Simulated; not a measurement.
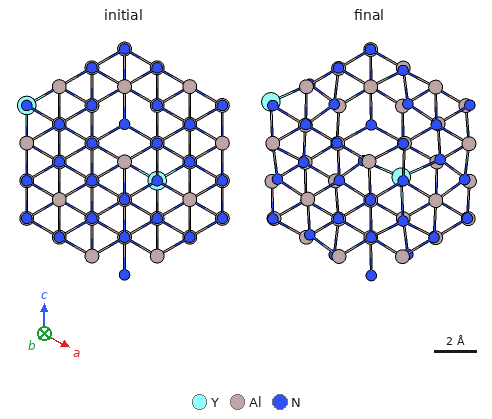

The structure of a defect cell of composition YAl$_{14}$N$_{16}$ before (left) and after (right) a relaxation, at one scale.

The picture is a ball-and-stick view of the atoms within 5.8 Å of the atom that moves most (axes of the cell of the calculation (origin shifted)), seen along the b axis.

Case: Y on a Al site beside a Al vacancy, charge +0, atoms relaxed.

Level of theory: DFT PBE, scalar-relativistic, plane waves, PAW.

Input file:
```yaml
crystal:
  lattice:
    - [-4.4031742015, -4.4031742015, 4.4031742015]
    - [4.4031742015, -4.4031742015, -4.4031742015]
    - [4.4031742015, 4.4031742015, 4.4031742015]
  atoms:
    - { symbol: "Y", position: [0.25, 0.0, 0.75], spin: 1.0 }
    - { symbol: Al, position: [0.5, 0.75, 0.75] }
    - { symbol: Al, position: [0.25, 0.75, 0.0] }
    - { symbol: Al, position: [0.0, 0.75, 0.25] }
    - { symbol: Al, position: [0.75, 0.0, 0.25] }
    - { symbol: Al, position: [0.5, 0.0, 0.5] }
    - { symbol: Al, position: [0.0, 0.25, 0.75] }
    - { symbol: Al, position: [0.75, 0.5, 0.75] }
    - { symbol: Al, position: [0.5, 0.5, 0.0] }
    - { symbol: Al, position: [0.25, 0.5, 0.25] }
    - { symbol: Al, position: [0.0, 0.5, 0.5] }
    - { symbol: Al, position: [0.75, 0.75, 0.5] }
    - { symbol: Al, position: [0.75, 0.25, 0.0] }
    - { symbol: Al, position: [0.5, 0.25, 0.25] }
    - { symbol: Al, position: [0.25, 0.25, 0.5] }
    - { symbol: "N", position: [0.25, 0.75, 0.75] }
    - { symbol: "N", position: [0.0, 0.75, 0.0] }
    - { symbol: "N", position: [0.5, 0.5, 0.75] }
    - { symbol: "N", position: [0.25, 0.5, 0.0] }
    - { symbol: "N", position: [0.0, 0.5, 0.25] }
    - { symbol: "N", position: [0.75, 0.75, 0.25] }
    - { symbol: "N", position: [0.5, 0.75, 0.5] }
    - { symbol: "N", position: [0.0, 0.0, 0.75] }
    - { symbol: "N", position: [0.75, 0.25, 0.75] }
    - { symbol: "N", position: [0.5, 0.25, 0.0] }
    - { symbol: "N", position: [0.25, 0.25, 0.25] }
    - { symbol: "N", position: [0.0, 0.25, 0.5] }
    - { symbol: "N", position: [0.75, 0.5, 0.5] }
    - { symbol: "N", position: [0.75, 0.0, 0.0] }
    - { symbol: "N", position: [0.5, 0.0, 0.25] }
    - { symbol: "N", position: [0.25, 0.0, 0.5] }
basis:
  ecutwfc: 420
  xc_grid: 2
kpoints:
  mp_grid: { grid: [2, 2, 2], shift: [0.5, 0.5, 0.5] }
hamiltonian:
  xc: pbe
scf:
  occupations: { method: gaussian, width: 0.02 }
output:
  forces: true
  stress: false
  eigenvalues: true
  populations: true
  write_density: true
  write_potential: true
  elf: true
  volumetric_format: npy
magnetization:
  spin_polarized: true
relax:
  adjacent_minimum: "off"
  f_tol: 0.02
  max_steps: 60
```

Command:
```bash
dft run input.yaml --threads 4 --pin off --max-ram 8192MiB --backend cpu --events-out ev --progress --plain --runs-dir out
```

> Describe what moved and what it gained.

After 5 geometry steps the energy has fallen by 4.060 eV per cell of the calculation. Largest force component: 4.7 eV/Å at the start, 0.005 eV/Å at the end. The atom that moves furthest is N23 (0.38 Å along [−3 0 −1]). Largest moves by element: N 0.38 Å, Y 0.19 Å, Al 0.12 Å. The cell stays as it was. Some distances before and after: Y1–N31 1.907 → 2.209 Å, Y1–N16 1.907 → 2.164 Å, Y1–N23 1.907 → 2.131 Å, Al12–N23 1.907 → 1.836 Å. Among the angles between lasting bonds that change: Al7–N23–Al12 109.5° → 121.8°, Y1–N16–Al3 109.5° → 100.2°, Al2–N29–Al13 109.5° → 118.4°. The run took 56 s on 4 threads of Arm Neoverse V2 (shared host), peak memory 1 GiB.

Limits of the set-up: the periodic images lie only 7.6 Å apart, so the values are limited by the cell's size.
